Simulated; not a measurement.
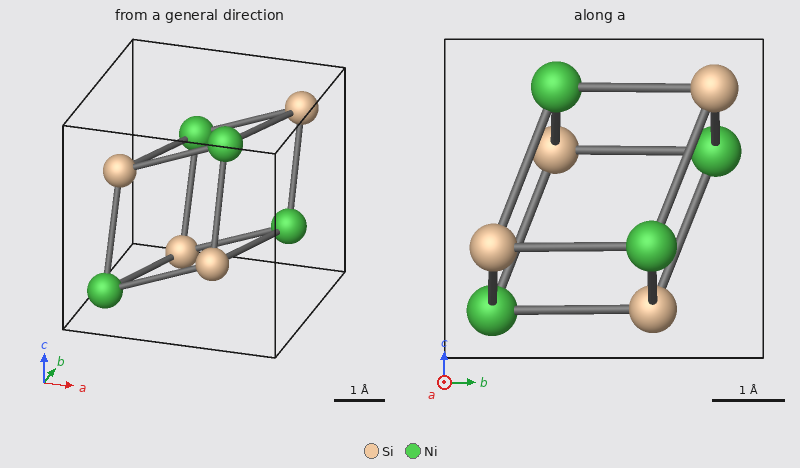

This ball-and-stick model is shown from a general direction and along the a axis. Atoms at the boundary of the conventional unit cell (the box) are drawn once for each face, edge or corner they touch.

Pairs joined by sticks: Ni–Si up to 2.95 Å (cut-off distances).

**Formula?**

SiNi. The cell holds 4 Si, 4 Ni, counting shared atoms by their share.

**Which Bravais lattice does it have?**

Primitive cubic.

**Which of the 230 space groups is it?**

P2_13 (No. 198), with Si on 4a and Ni on 4a.

**What is the topology of the bonding, in broad terms?**

The bonds build a three-dimensional framework.

Origin of the cell: a structure as deposited in the Crystallography Open Database. Earlier steps of the study may have refined or changed the cell and positions. An electronic-structure calculation with the program was run on it.

Cost: a run of the PBEsol single point behind this (8 atoms in its input) took 2.5 min (wall time) on 2 threads of AMD EPYC 7R43 (Zen 3), with a peak memory of 0.69 GiB. The host was shared with other jobs. The program was a development build.
